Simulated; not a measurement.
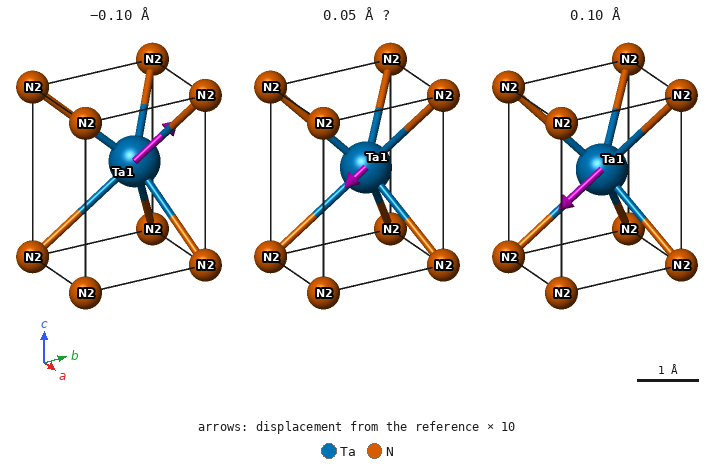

Energy scan for a crystal of TaN (P-6m2), in which the whole Ta sublattice is shifted rigidly, towards the nearest copy of atom 2 (N) at 2.226 Å, all else fixed. The picture is a ball-and-stick view of the cell of the calculation, seen slightly off an axis. Purple arrows: displacements from the reference.

All numbers below come from DFT PBEsol, scalar-relativistic, plane waves, PAW. Settings: plane-wave cutoff 420 eV; k-point mesh 18 × 18 × 16; occupations gaussian; smearing width 0.15 eV; no spin polarisation. Energies (free energies at the smearing named) are counted from the cell as listed in its source, which wasn't relaxed.

```json
{"displacement (Å)": "−0.1000", "energy change (meV/cell)": "65.9"}
{"displacement (Å)": "−0.0750", "energy change (meV/cell)": "37.1"}
{"displacement (Å)": "−0.0500", "energy change (meV/cell)": "16.5"}
{"displacement (Å)": "−0.0250", "energy change (meV/cell)": "4.1"}
{"displacement (Å)": "0.0000", "energy change (meV/cell)": "0.0"}
{"displacement (Å)": "0.0250", "energy change (meV/cell)": "4.2"}
{"displacement (Å)": "0.0500", "energy change (meV/cell)": "?"}
{"displacement (Å)": "0.0750", "energy change (meV/cell)": "38.0"}
{"displacement (Å)": "0.0875", "energy change (meV/cell)": "51.9"}
{"displacement (Å)": "0.1000", "energy change (meV/cell)": "68.1"}
```

Question: One row is withheld. What is its energy?

Answer: A straight line between the two neighbours gives 21.1 meV/cell. A cubic through the four nearest rows (0.0000, 0.0250, 0.0750, 0.0875) gives, with Lagrange weights, (−0.1429)(0.0) + (0.6000)(4.2) + (1.0000)(38.0) + (−0.4571)(51.9) = 16.8 meV/cell. The calculation gives 16.8 meV/cell, so the cubic is right to the digits shown and the straight line 4.3 meV/cell too high, as the curve bends upwards here.

The whole profile:

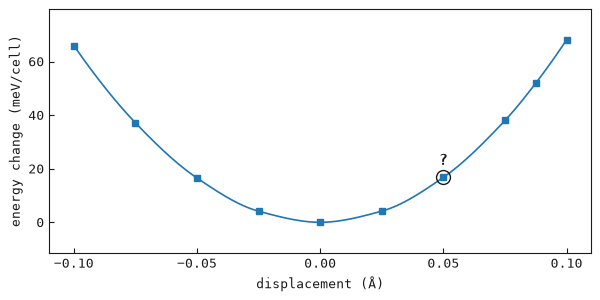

Run times: 10 of the runs behind this (PBEsol single point; inputs of 2 atoms) needed 8.9 s to 2 min of wall time each (median 78 s), on one thread of Arm Neoverse V2 or Intel Xeon at 2.5 GHz (Skylake/Cascade Lake). Launch command: `dft run input.yaml --threads 1 --pin off --max-ram 2560MiB --backend cpu --events-out ev --progress --plain --runs-dir out`. The hosts were shared, so the times are rough. The program was a development build.
